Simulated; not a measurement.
Consider InGaSbAs (interface cell).

The calculation's input:

```
crystal:
  lattice:
    - [4.374699467, 0.0, 0.0]
    - [-2.1873497335, 3.7886008723, 0.0]
    - [13.1245026475, -7.5774351365, 21.4995689578]
  atoms:
    - { symbol: As, position: [0.9534860069, 0.0465139931, 0.0232562802] }
    - { symbol: In, position: [0.2037470427, -0.2037470427, 0.0647911496] }
    - { symbol: As, position: [0.95453015, 0.04546985, 0.1893957579] }
    - { symbol: In, position: [0.2047911858, -0.2047911858, 0.2309306273] }
    - { symbol: As, position: [0.9555742932, 0.0444257068, 0.3555352356] }
    - { symbol: In, position: [0.205835329, -0.205835329, 0.397070105] }
    - { symbol: Sb, position: [0.9560642969, 0.0439357031, 0.5219523867] }
    - { symbol: Ga, position: [0.2053453252, -0.2053453252, 0.5639862873] }
    - { symbol: Sb, position: [0.9550201538, 0.0449798462, 0.6891462423] }
    - { symbol: Ga, position: [0.2043011821, -0.2043011821, 0.7311801429] }
    - { symbol: Sb, position: [0.9539760107, 0.0460239893, 0.8563400979] }
    - { symbol: Ga, position: [0.203257039, -0.203257039, 0.8983739986] }
basis:
  ecutwfc: 420
kpoints:
  mp_grid: { grid: [9, 9, 2] }
hamiltonian:
  xc: pbe
scf:
  occupations: { method: gaussian, width: 0.1 }
output:
  forces: true
  stress: true
  eigenvalues: true
  populations: true
  write_density: true
  write_potential: true
  elf: true
  volumetric_format: npy
relax:
  adjacent_minimum: "off"
  f_tol: 0.02
  max_steps: 70
  cell: { fix: [a, b, gamma], stress_tol: 0.15 }
```

Command:

```sh
dft run input.yaml --threads 1 --pin off --max-ram 2560MiB --backend cpu --events-out ev --progress --plain --runs-dir out
```

The fields are those of the run's last geometry, not of the input's.

Theory: DFT PBE, scalar-relativistic, plane waves, PAW.

> What will maps of the valence pseudo-density and electron localisation function show?

Ga–As (2.49 Å): ρ at the midpoint is about 0.46 e/Å³; the ELF peaks at about 0.75 between the atoms.
In–As (2.68 Å): ρ at the midpoint is about 0.38 e/Å³; the ELF peaks at about 0.75 between the atoms.
Ga–Sb (2.68 Å): ρ is about 0.4 e/Å³ halfway; the ELF peaks at about 0.70 between the atoms.
In–Sb (2.88 Å): ρ is about 0.33 e/Å³ halfway; the ELF peaks at about 0.70 between the atoms.

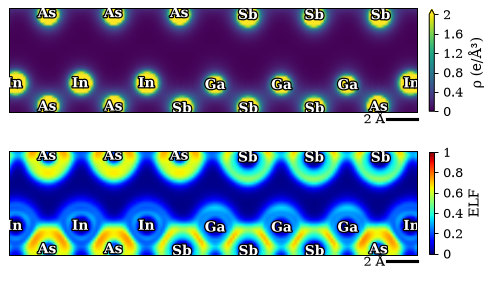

Computed valence pseudo-density and electron localisation function on the (110) plane of the calculation cell, in this order. 

Core electrons are frozen (PAW), and the valence fields are smoothed inside the atomic spheres.

Run time: the PBE cell relaxation behind this (12 atoms in its input) took 24 min (wall time) on one thread of virtual AMD Turin (Zen 5), with a peak memory of 1.6 GiB. The host was shared, and the program was a development build.
